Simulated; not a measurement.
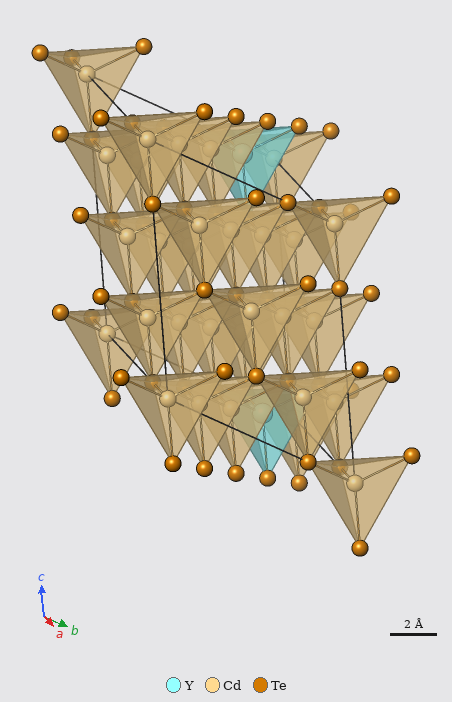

*The input geometry (polyhedral view of the cell of the calculation, seen slightly off an axis; polyhedra are completed across the faces of the cell).*

## YCd15Te16: geometry relaxation (part 1 of 4)

The run: geometry relaxation of YCd15Te16 (defect cell, 32 atoms in the cell). Method and program: DFT PBE, scalar-relativistic, plane waves, PAW, spin-polarised.

The structure derives from a Materials Project entry. It belongs to a series of runs on one base structure; here: Y_Cd, charge +0, atoms relaxed at the host's cell.

## The program's output
```
Engine: dft, aarch64-unknown-linux-gnu
Pseudopotentials: kind: paw
Pseudopotential: Y, paw, valence charge 11, recommended cutoff 420 eV (normal), Y.paw
Pseudopotential: Cd, paw, valence charge 20, recommended cutoff 420 eV (normal), Cd.paw
Pseudopotential: Te, paw, valence charge 16, recommended cutoff 420 eV (normal), Te.paw
Functional definition: PBE
  parameter kappa = 0.804
  parameter beta = 0.06672455060314922
  exchange = pbe_x(kappa = kappa, mu = beta*pi^2/3)
  correlation = pbe_c(beta = beta)
Crystal: 32 atoms, lattice volume = 1160.491 Å³
Basis set: ecut = 420 eV, 22663 PW (Γ), exchange–correlation on 160×160×160 points (8 copies of the dense FFT grid, shifted against one another)
Bands: 341, of which v1, the nominal top of the filled ones, is band 284 counted from 1 (283 counted from 0)
Symmetry: 24 space group operations
Space group: I-43m (ITA 217), of the structure as read, at distance tolerance 1.1e-4 Å
Magnetic group: BNS 217.78 (UNI 1580), of the structure as read, at distance tolerance 1.1e-4 Å
k-points: 2 of 8 (time reversal used)
Non-local potential: Y, projectors of the file, l = 0: 3, l = 1: 2, l = 2: 2, l = 3: 1
Non-local potential: Cd, projectors of the file, l = 0: 3, l = 1: 2, l = 2: 2, l = 3: 1
Non-local potential: Te, projectors of the file, l = 0: 2, l = 1: 2, l = 2: 2, l = 3: 2
PAW form: soft (Blöchl's): semilocal exchange-correlation on the pseudo side does not see the compensation charge
PAW one-centre angular grid: Y, 590 points (default); XC on 64 Gauss nodes
PAW one-centre angular grid: Cd, 590 points (default); XC on 64 Gauss nodes
PAW one-centre angular grid: Te, 590 points (default); XC on 64 Gauss nodes
Initial density: superposition of atomic densities (chi_scale 0.1, normalization cell, long waves kept (reshape's long-wave potential 0.10 eV rms))
Starting moments: Σ|m| = 1 μB on 5 of 32 sites
Initial wavefunctions: pseudopotential atomic-orbital guess
Functional: x = pbe(κ = 0.804, μ = 0.2195149727645171), c = pbe(β = 0.06672455060314922)
SCF iter   1: F=—  HF=-239368.056051 eV  |F-HF|=—  |Δ(HF+E_count)|=         —  Δρ=1.62e-2 (↑1.62e-2 ↓1.47e-2)  dr2=4.38e1  dr2_m=1.50e-1  M=0.997 μB ∫|m|=0.997 μB  β_m=0.30  ethr=3.10e-3  ⟨swp⟩=6.0  Hψ=4861  notcnv=0  defer=47
preconditioner: auto → none  [metal: Δε(μ)=0.040 eV  Ē_g=9.907 eV  σ=0.020 eV  W_gap=0.50  n_scr=320 (ndim 8)  ℏωp=18.2 eV  f_vac=0.165  D(μ)=15.16/eV (n_scr^D=78)  sad-step TF]
SCF iter   2: F=—  HF=-239364.286785 eV  |F-HF|=—  |Δ(HF+E_count)|=    3.77e0  Δρ=1.12e-2 (↑1.12e-2 ↓1.05e-2)  dr2=2.18e1  dr2_m=7.81e-2  M=1.000 μB ∫|m|=1.004 μB  β_m=0.30  ethr=3.10e-3  ⟨swp⟩=3.0  Hψ=1594  notcnv=0  defer=154
preconditioner: auto → Resta (q_TF=auto, 2.421 Å⁻¹)  ε∞=4.2  [insulator: Δε(μ)=0.061 eV  Ē_g=10.111 eV  σ=0.020 eV  W_gap=0.59  n_scr=320 (ndim 8)  ℏωp=18.2 eV  f_vac=0.169  D(μ)=20.36/eV (n_scr^D=134)  ε∞_Penn≈4.2]
spin=Collinear: Resta preconditioning applied to the charge; magnetization (m = ρ↑ − ρ↓) channel mixes plain (no charge-response kernel on spin).
SCF iter   3: F=—  HF=-239360.220112 eV  |F-HF|=—  |Δ(HF+E_count)|=    4.07e0  Δρ=5.04e-3 (↑5.04e-3 ↓4.81e-3)  dr2=1.49e0  dr2_m=4.33e-2  M=0.499 μB ∫|m|=0.512 μB  β_m=0.30  ethr=3.10e-3  ⟨swp⟩=3.0  Hψ=2292  notcnv=0  defer=202
SCF iter   4: F=—  HF=-239359.950021 eV  |F-HF|=—  |Δ(HF+E_count)|=   2.70e-1  Δρ=2.92e-3 (↑2.92e-3 ↓2.24e-3)  dr2=1.98e-1  dr2_m=2.62e-2  M=0.448 μB ∫|m|=0.461 μB  β_m=0.30  ethr=2.63e-4  ⟨swp⟩=3.0  Hψ=2187  notcnv=0  defer=204
SCF iter   5: F=—  HF=-239359.951641 eV  |F-HF|=—  |Δ(HF+E_count)|=   1.62e-3  Δρ=1.45e-3 (↑1.45e-3 ↓1.24e-3)  dr2=2.62e-2  dr2_m=1.27e-2  M=0.446 μB ∫|m|=0.460 μB  β_m=0.30  ethr=3.49e-5  ⟨swp⟩=3.0  Hψ=2098  notcnv=0  defer=204
SCF iter   6: F=—  HF=-239359.965861 eV  |F-HF|=—  |Δ(HF+E_count)|=   1.42e-2  Δρ=9.02e-4 (↑9.02e-4 ↓8.87e-4)  dr2=9.61e-3  dr2_m=6.50e-3  M=0.429 μB ∫|m|=0.444 μB  β_m=0.30  ethr=4.62e-6  ⟨swp⟩=2.0  Hψ=1917  notcnv=0  defer=204
SCF iter   7: F=—  HF=-239359.977825 eV  |F-HF|=—  |Δ(HF+E_count)|=   1.20e-2  Δρ=6.79e-4 (↑5.06e-4 ↓6.79e-4)  dr2=2.91e-3  dr2_m=3.43e-3  M=0.407 μB ∫|m|=0.422 μB  β_m=0.30  ethr=1.69e-6  ⟨swp⟩=2.0  Hψ=2284  notcnv=0  defer=204
Mixer restart at iter 7: flushing history
spin-set hold released at iteration 7 (site moments contracting): the magnetisation degrees of freedom join the quasi-Newton model from the next iteration; the mixer history was flushed
SCF iter   8: F=—  HF=-239359.979314 eV  |F-HF|=—  |Δ(HF+E_count)|=   1.49e-3  Δρ=4.80e-4 (↑4.00e-4 ↓4.80e-4)  dr2=1.05e-3  dr2_m=1.90e-3  M=0.382 μB ∫|m|=0.397 μB  β_m=0.63  ethr=5.14e-7  ⟨swp⟩=2.2  Hψ=1885  notcnv=0  defer=204
SCF iter   9: F=—  HF=-239359.982540 eV  |F-HF|=—  |Δ(HF+E_count)|=   3.23e-3  Δρ=1.19e-4 (↑9.49e-5 ↓1.19e-4)  dr2=2.49e-4  dr2_m=1.02e-4  M=0.295 μB ∫|m|=0.309 μB  β_m=0.70  ethr=1.85e-7  ⟨swp⟩=2.8  Hψ=2215  notcnv=0  defer=204
SCF iter  10: F=—  HF=-239359.983112 eV  |F-HF|=—  |Δ(HF+E_count)|=   5.72e-4  Δρ=5.44e-5 (↑5.44e-5 ↓5.41e-5)  dr2=4.50e-5  dr2_m=2.71e-5  M=0.237 μB ∫|m|=0.248 μB  β_m=0.85  ethr=4.39e-8  ⟨swp⟩=2.5  Hψ=2056  notcnv=0  defer=204
SCF iter  11: F=—  HF=-239359.983387 eV  |F-HF|=—  |Δ(HF+E_count)|=   2.76e-4  Δρ=3.41e-5 (↑3.03e-5 ↓3.41e-5)  dr2=7.74e-6  dr2_m=9.69e-6  M=0.161 μB ∫|m|=0.168 μB  β_m=0.92  ethr=3.97e-9  ⟨swp⟩=20.0  Hψ=15027  notcnv=0
iter 12 did not close the SCF: its close was put off for a magnetic moment that had not settled (scf_convergence_deferred on its scf_iter line)
SCF iter  12: F=-239359.983472 eV  HF=-239359.983463 eV  |F-HF|=8.63e-6  |Δ(HF+E_count)|=   7.60e-5  Δρ=2.09e-5 (↑2.09e-5 ↓1.78e-5)  dr2=1.33e-6  dr2_m=3.67e-6  M=0.100 μB ∫|m|=0.104 μB  β_m=0.96  ethr=1.37e-9  ⟨swp⟩=10.5  Hψ=10472  notcnv=0
iter 13 did not close the SCF: its close was put off for a magnetic moment that had not settled (scf_convergence_deferred on its scf_iter line)
SCF iter  13: F=-239359.983490 eV  HF=-239359.983486 eV  |F-HF|=4.01e-6  |Δ(HF+E_count)|=   2.27e-5  Δρ=1.25e-5 (↑1.25e-5 ↓1.25e-5)  dr2=7.44e-7  dr2_m=1.54e-6  M=0.067 μB ∫|m|=0.070 μB  β_m=0.98  ethr=2.35e-10  ⟨swp⟩=9.0  Hψ=10146  notcnv=0
iter 14 did not close the SCF: its close was put off for a magnetic moment that had not settled (scf_convergence_deferred on its scf_iter line)
SCF iter  14: F=-239359.983503 eV  HF=-239359.983502 eV  |F-HF|=7.24e-7  |Δ(HF+E_count)|=   1.66e-5  Δρ=4.44e-6 (↑4.10e-6 ↓4.44e-6)  dr2=4.30e-7  dr2_m=1.37e-7  M=0.019 μB ∫|m|=0.020 μB  β_m=0.99  ethr=1.31e-10  ⟨swp⟩=8.8  Hψ=9777  notcnv=0
SCF iter  15: F=-239359.983504 eV  HF=-239359.983504 eV  |F-HF|=4.37e-8  |Δ(HF+E_count)|=   2.06e-6  Δρ=1.19e-6 (↑1.19e-6 ↓8.92e-7)  dr2=2.89e-8  dr2_m=8.89e-9  M=0.004 μB ∫|m|=0.004 μB  ethr=7.58e-11  ⟨swp⟩=8.5  Hψ=9393  notcnv=0
WARN: the starting moments were not kept: the SCF closed with an absolute magnetisation of 3.9e-3 μB, where they sum to 1 μB in size (5 sites). That is at most 0.1 of that sum. Measured as dr2_m measures the in/out step, that magnetisation stands 9.0e-8 eV from none, at or under the dr2_threshold of 2.3e-5 eV: it is no larger than a step whose dr2_m would equal this threshold. The system may hold no moment; this SCF shows only that its start led to no more than that. To try another start: raise the starting moments (crystal.atoms[].spin, magnetization.per_species, magnetization.initial_magnetization, or on a non-collinear deck that types none of these the spinor_matrix: blocks that start its atoms; where the total moment is fixed, keep their sum and leave initial_magnetization as it is; typed ones take the place of any that the run laid by itself, positive ones on a crystal's lanthanoids without a Hubbard term where scf.initial_density.shell_occupations: [] is typed) or, if the notice of its spin-set hold's release reads "site moments contracting" or "site moments show no strong build", lengthen the hold (scf.mixing.spin_hold: { on: { confirm: 4 } }). Each may lead to a state that holds a moment. A second SCF, from the converged charge density, with the starting moments and any scf.initial_density.shell_occupations laid on it anew, would have followed, and was not run: the deck does not ask for one (magnetization.retry_lost_moments is false, the default). To let it run, set magnetization.retry_lost_moments: true and run the deck again, where that key's refused combinations let it; where memory then withholds it, that run's warning says so.
SCF 1 converged in 15 iterations: F = -239359.983504 eV  dr2 = 2.89e-8
  greatest PAW one-centre occupation: 1.000 electrons in one spin orbital (limit 2), on the Cd atom at site 12 (counted from 0), in its partial waves of l = 0
relax step   1: F+E_penalty+E_count = -239359.98350448 eV  Δ(F+E_penalty+E_count) = +0.000e0 eV  max|allowed force component| = 2.770e-1 eV/Å  Δτ_max = 0.0000 Å  (15 SCF iters, dr2 threshold 2.25e-5 eV, accepted)
Initial density: handed on by an earlier stage of this run
Starting moments: Σ|m| = 1 μB on 5 of 32 sites; this step starts from the density that it was given
Initial wavefunctions: those handed on with the density
iter 1 solved again at ethr=1.56e-4 eV; its pass at ethr=3.10e-3 eV (dr2=8.83e-1 eV) is discarded
SCF iter   1: F=—  HF=-239360.149396 eV  |F-HF|=—  |Δ(HF+E_count)|=         —  Δρ=2.59e-3 (↑2.59e-3 ↓2.48e-3)  dr2=8.88e-1  dr2_m=1.42e-2  M=0.002 μB ∫|m|=0.030 μB  β_m=0.30  ethr=1.56e-4  ⟨swp⟩=2.0  Hψ=4811  notcnv=0  defer=200
preconditioner: auto → Resta (q_TF=auto, 2.421 Å⁻¹)  ε∞=3.9  [insulator: Δε(μ)=0.080 eV  Ē_g=10.604 eV  σ=0.020 eV  W_gap=0.67  n_scr=320 (ndim 8)  ℏωp=18.2 eV  f_vac=0.196  D(μ)=38.57/eV (n_scr^D=320)  ε∞_Penn≈3.9]
spin=Collinear: Resta preconditioning applied to the charge; magnetization (m = ρ↑ − ρ↓) channel mixes plain (no charge-response kernel on spin).
SCF iter   2: F=—  HF=-239360.020911 eV  |F-HF|=—  |Δ(HF+E_count)|=   1.28e-1  Δρ=1.72e-3 (↑1.72e-3 ↓1.57e-3)  dr2=2.77e-1  dr2_m=7.33e-3  M=-0.001 μB ∫|m|=0.022 μB  β_m=0.50  ethr=1.56e-4  ⟨swp⟩=3.5  Hψ=1364  notcnv=0  defer=200
SCF iter   3: F=—  HF=-239359.976833 eV  |F-HF|=—  |Δ(HF+E_count)|=   4.41e-2  Δρ=5.44e-4 (↑5.44e-4 ↓5.22e-4)  dr2=2.19e-2  dr2_m=5.97e-4  M=-0.002 μB ∫|m|=0.009 μB  β_m=0.75  ethr=4.89e-5  ⟨swp⟩=4.2  Hψ=1805  notcnv=0  defer=202
SCF iter   4: F=—  HF=-239359.981789 eV  |F-HF|=—  |Δ(HF+E_count)|=   4.96e-3  Δρ=3.80e-4 (↑3.80e-4 ↓3.72e-4)  dr2=3.72e-2  dr2_m=9.79e-6  M=-0.000 μB ∫|m|=0.002 μB  β_m=0.75  ethr=3.86e-6  ⟨swp⟩=4.0  Hψ=2338  notcnv=0  defer=194
SCF iter   5: F=—  HF=-239359.975754 eV  |F-HF|=—  |Δ(HF+E_count)|=   6.03e-3  Δρ=9.15e-5 (↑9.04e-5 ↓9.15e-5)  dr2=1.76e-3  dr2_m=9.91e-7  M=-0.000 μB ∫|m|=0.001 μB  β_m=0.87  ethr=3.86e-6  ⟨swp⟩=2.0  Hψ=2132  notcnv=0  defer=200
SCF iter   6: F=—  HF=-239359.976263 eV  |F-HF|=—  |Δ(HF+E_count)|=   5.09e-4  Δρ=2.05e-5 (↑1.99e-5 ↓2.05e-5)  dr2=3.27e-5  dr2_m=1.24e-7  M=-0.000 μB ∫|m|=0.000 μB  β_m=0.91  ethr=3.10e-7  ⟨swp⟩=2.0  Hψ=2148  notcnv=0  defer=200
iter 7 did not close the SCF: its close was put off until two iterations running show no level that it waits for move by more than its bar (scf_convergence_deferred on its scf_iter line)
SCF iter   7: F=-239359.976288 eV  HF=-239359.976286 eV  |F-HF|=2.39e-6  |Δ(HF+E_count)|=   2.29e-5  Δρ=7.80e-6 (↑7.76e-6 ↓7.80e-6)  dr2=3.72e-6  dr2_m=1.32e-9  M=-0.000 μB ∫|m|=0.000 μB  β_m=0.90  ethr=8.46e-10  ⟨swp⟩=17.0  Hψ=12651  notcnv=0
SCF iter   8: F=-239359.976290 eV  HF=-239359.976289 eV  |F-HF|=2.75e-7  |Δ(HF+E_count)|=   3.73e-6  Δρ=3.10e-6 (↑3.06e-6 ↓3.10e-6)  dr2=5.21e-7  dr2_m=4.51e-10  M=-0.000 μB ∫|m|=0.000 μB  ethr=6.56e-10  ⟨swp⟩=8.0  Hψ=9325  notcnv=0
the starting moments were not kept: the SCF closed with an absolute magnetisation of 1.9e-4 μB, where they sum to 1 μB in size (5 sites). That is at most 0.1 of that sum. Measured as dr2_m measures the in/out step, that magnetisation stands 2.1e-10 eV from none, at or under the dr2_threshold of 4.8e-6 eV: it is no larger than a step whose dr2_m would equal this threshold.
SCF 2 converged in 8 iterations: F = -239359.976290 eV  dr2 = 5.21e-7
relax step   2: F+E_penalty+E_count = -239359.97628971 eV  Δ(F+E_penalty+E_count) = +7.215e-3 eV  max|allowed force component| = 3.501e-1 eV/Å  Δτ_max = 0.1949 Å  (8 SCF iters, dr2 threshold 4.79e-6 eV, rejected (line search))
SCF iter   1: F=—  HF=-239360.177207 eV  |F-HF|=—  |Δ(HF+E_count)|=         —  Δρ=1.36e-3 (↑1.36e-3 ↓1.31e-3)  dr2=3.33e-1  dr2_m=3.84e-3  M=0.004 μB ∫|m|=0.019 μB  β_m=0.30  ethr=3.01e-4  ⟨swp⟩=5.0  Hψ=2710  notcnv=0  defer=194
preconditioner: auto → Resta (q_TF=auto, 2.421 Å⁻¹)  ε∞=4.0  [insulator: Δε(μ)=0.148 eV  Ē_g=10.555 eV  σ=0.020 eV  W_gap=0.66  n_scr=320 (ndim 8)  ℏωp=18.2 eV  f_vac=0.197  D(μ)=38.56/eV (n_scr^D=320)  ε∞_Penn≈4.0]
spin=Collinear: Resta preconditioning applied to the charge; magnetization (m = ρ↑ − ρ↓) channel mixes plain (no charge-response kernel on spin).
SCF iter   2: F=—  HF=-239360.134299 eV  |F-HF|=—  |Δ(HF+E_count)|=   4.29e-2  Δρ=7.68e-4 (↑7.68e-4 ↓6.68e-4)  dr2=4.25e-2  dr2_m=1.97e-3  M=0.002 μB ∫|m|=0.014 μB  β_m=0.38  ethr=5.88e-5  ⟨swp⟩=3.0  Hψ=1618  notcnv=0  defer=200
SCF iter   3: F=—  HF=-239360.128740 eV  |F-HF|=—  |Δ(HF+E_count)|=   5.56e-3  Δρ=3.75e-4 (↑3.75e-4 ↓3.25e-4)  dr2=4.40e-3  dr2_m=5.12e-4  M=0.002 μB ∫|m|=0.008 μB  β_m=0.65  ethr=7.50e-6  ⟨swp⟩=2.0  Hψ=1364  notcnv=0  defer=200
SCF iter   4: F=—  HF=-239360.128634 eV  |F-HF|=—  |Δ(HF+E_count)|=   1.06e-4  Δρ=5.29e-5 (↑5.29e-5 ↓5.13e-5)  dr2=2.03e-4  dr2_m=2.27e-7  M=0.002 μB ∫|m|=0.002 μB  β_m=0.78  ethr=7.76e-7  ⟨swp⟩=2.0  Hψ=2058  notcnv=0  defer=200
SCF iter   5: F=—  HF=-239360.128618 eV  |F-HF|=—  |Δ(HF+E_count)|=   1.65e-5  Δρ=1.49e-5 (↑1.49e-5 ↓1.44e-5)  dr2=1.72e-5  dr2_m=1.33e-7  M=0.002 μB ∫|m|=0.002 μB  β_m=0.83  ethr=3.57e-8  ⟨swp⟩=2.0  Hψ=2052  notcnv=0  defer=200
SCF iter   6: F=—  HF=-239360.129448 eV  |F-HF|=—  |Δ(HF+E_count)|=   8.30e-4  Δρ=5.48e-6 (↑5.48e-6 ↓5.37e-6)  dr2=2.20e-6  dr2_m=2.83e-8  M=0.001 μB ∫|m|=0.001 μB  β_m=0.91  ethr=3.03e-9  ⟨swp⟩=2.0  Hψ=2014  notcnv=0  defer=200
SCF iter   7: F=—  HF=-239360.129450 eV  |F-HF|=—  |Δ(HF+E_count)|=   2.65e-6  Δρ=2.38e-6 (↑2.38e-6 ↓2.38e-6)  dr2=3.07e-7  dr2_m=5.68e-10  M=0.001 μB ∫|m|=0.001 μB  β_m=0.92  ethr=3.87e-10  ⟨swp⟩=2.0  Hψ=2094  notcnv=0  defer=200
SCF iter   8: F=-239360.129451 eV  HF=-239360.129450 eV  |F-HF|=1.73e-8  |Δ(HF+E_count)|=   2.83e-7  Δρ=1.11e-6 (↑1.11e-6 ↓1.11e-6)  dr2=5.10e-8  dr2_m=2.69e-10  M=0.001 μB ∫|m|=0.001 μB  ethr=1.76e-11  ⟨swp⟩=15.0  Hψ=9386  notcnv=0
the starting moments were not kept: the SCF closed with an absolute magnetisation of 5.9e-4 μB, where they sum to 1 μB in size (5 sites). That is at most 0.1 of that sum. Measured as dr2_m measures the in/out step, that magnetisation stands 1.7e-9 eV from none, at or under the dr2_threshold of 1.0e-7 eV: it is no larger than a step whose dr2_m would equal this threshold.
SCF 3 converged in 8 iterations: F = -239360.129451 eV  dr2 = 5.10e-8
  greatest PAW one-centre occupation: 1.000 electrons in one spin orbital (limit 2), on the Cd atom at site 3 (counted from 0), in its partial waves of l = 0
relax step   3: F+E_penalty+E_count = -239360.12945051 eV  Δ(F+E_penalty+E_count) = -1.459e-1 eV  max|allowed force component| = 4.518e-2 eV/Å  Δτ_max = 0.0955 Å  (8 SCF iters, accepted)
SCF iter   1: F=—  HF=-239360.131658 eV  |F-HF|=—  |Δ(HF+E_count)|=         —  Δρ=1.64e-4 (↑1.64e-4 ↓1.58e-4)  dr2=4.40e-3  dr2_m=5.31e-5  M=0.001 μB ∫|m|=0.002 μB  β_m=0.30  ethr=9.94e-6  ⟨swp⟩=3.0  Hψ=1858  notcnv=0  defer=200
preconditioner: auto → Resta (q_TF=auto, 2.421 Å⁻¹)  ε∞=4.0  [insulator: Δε(μ)=0.146 eV  Ē_g=10.579 eV  σ=0.020 eV  W_gap=0.67  n_scr=320 (ndim 8)  ℏωp=18.2 eV  f_vac=0.197  D(μ)=38.57/eV (n_scr^D=320)  ε∞_Penn≈4.0]
spin=Collinear: Resta preconditioning applied to the charge; magnetization (m = ρ↑ − ρ↓) channel mixes plain (no charge-response kernel on spin).
SCF iter   2: F=—  HF=-239360.131109 eV  |F-HF|=—  |Δ(HF+E_count)|=   5.49e-4  Δρ=9.94e-5 (↑9.94e-5 ↓8.86e-5)  dr2=8.24e-4  dr2_m=2.71e-5  M=0.001 μB ∫|m|=0.002 μB  β_m=0.42  ethr=7.76e-7  ⟨swp⟩=1.0  Hψ=1572  notcnv=0  defer=200
SCF iter   3: F=—  HF=-239360.130983 eV  |F-HF|=—  |Δ(HF+E_count)|=   1.26e-4  Δρ=4.15e-5 (↑4.15e-5 ↓3.70e-5)  dr2=5.90e-5  dr2_m=5.19e-6  M=0.001 μB ∫|m|=0.001 μB  β_m=0.67  ethr=1.45e-7  ⟨swp⟩=2.0  Hψ=1728  notcnv=0  defer=200
SCF iter   4: F=—  HF=-239360.131815 eV  |F-HF|=—  |Δ(HF+E_count)|=   8.32e-4  Δρ=6.69e-6 (↑6.69e-6 ↓6.58e-6)  dr2=2.68e-6  dr2_m=5.43e-9  M=0.000 μB ∫|m|=0.001 μB  β_m=0.72  ethr=1.04e-8  ⟨swp⟩=2.0  Hψ=2058  notcnv=0  defer=200
SCF iter   5: F=—  HF=-239360.131815 eV  |F-HF|=—  |Δ(HF+E_count)|=   4.69e-7  Δρ=2.76e-6 (↑2.76e-6 ↓2.66e-6)  dr2=3.85e-7  dr2_m=7.99e-9  M=0.000 μB ∫|m|=0.000 μB  β_m=0.77  ethr=4.73e-10  ⟨swp⟩=2.0  Hψ=2250  notcnv=0  defer=200
iter 6 did not close the SCF: its close was put off for a magnetic moment that had not settled (scf_convergence_deferred on its scf_iter line)
SCF iter   6: F=-239360.131816 eV  HF=-239360.131816 eV  |F-HF|=5.76e-8  |Δ(HF+E_count)|=   2.07e-7  Δρ=1.09e-6 (↑1.09e-6 ↓1.03e-6)  dr2=5.92e-8  dr2_m=1.27e-9  M=0.000 μB ∫|m|=0.000 μB  β_m=0.83  ethr=1.76e-11  ⟨swp⟩=14.0  Hψ=9029  notcnv=0
SCF iter   7: F=-239360.131816 eV  HF=-239360.131816 eV  |F-HF|=8.85e-9  |Δ(HF+E_count)|=   6.71e-8  Δρ=2.94e-7 (↑2.94e-7 ↓2.85e-7)  dr2=5.49e-9  dr2_m=3.64e-11  M=0.000 μB ∫|m|=0.000 μB  ethr=1.04e-11  ⟨swp⟩=5.5  Hψ=6863  notcnv=0
the starting moments were not kept: the SCF closed with an absolute magnetisation of 2.0e-4 μB, where they sum to 1 μB in size (5 sites). That is at most 0.1 of that sum. Measured as dr2_m measures the in/out step, that magnetisation stands 2.2e-10 eV from none, at or under the dr2_threshold of 1.0e-7 eV: it is no larger than a step whose dr2_m would equal this threshold.
SCF 4 converged in 7 iterations: F = -239360.131816 eV  dr2 = 5.49e-9
relax step   4: F+E_penalty+E_count = -239360.13181576 eV  Δ(F+E_penalty+E_count) = -2.365e-3 eV  max|allowed force component| = 5.334e-3 eV/Å  Δτ_max = 0.0116 Å  (7 SCF iters, accepted)
```

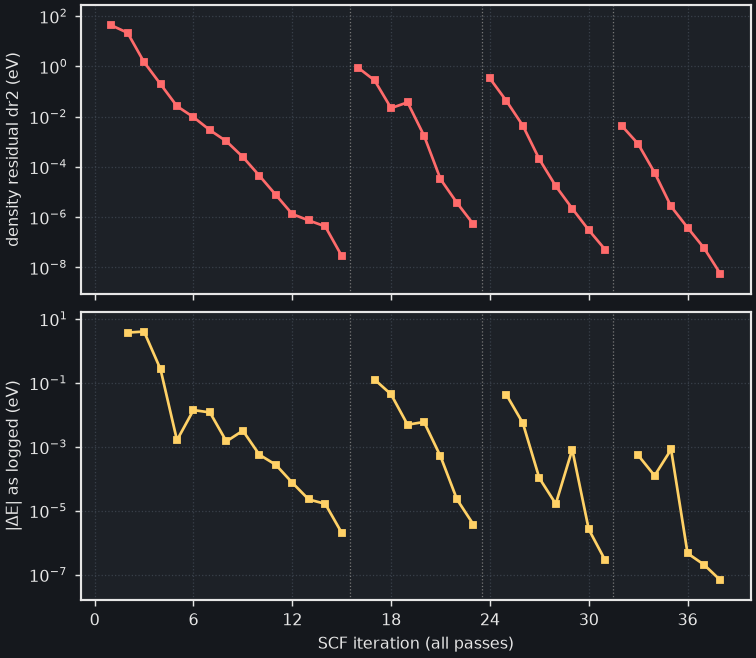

*Convergence of the self-consistent field: density residual dr2 and size of the energy change against the SCF iteration. The dotted lines part the SCF passes of the relaxation: geometry steps, rejected trials and re-solves on a re-selected basis.*

The passes take 15, 8, 8 and 7 iterations.

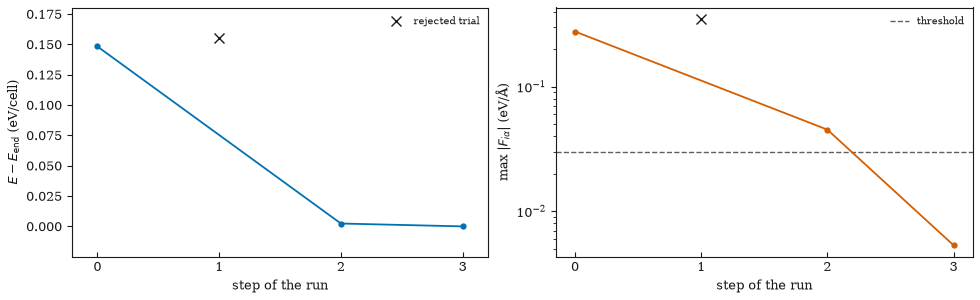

*Progress of the relaxation, step by step (the first geometry is step 0 here and step 1 in the log).*

Cost: the PBE relaxation behind this (32 atoms in its input) needed 5.4 min on 8 threads of Arm Neoverse V1, with a peak memory of 6.9 GiB. Command: `dft run input.yaml --threads 8 --pin off --max-ram 16384MiB --backend cpu --events-out ev --progress --plain --runs-dir out`. The machine was shared, and the program was a development build.
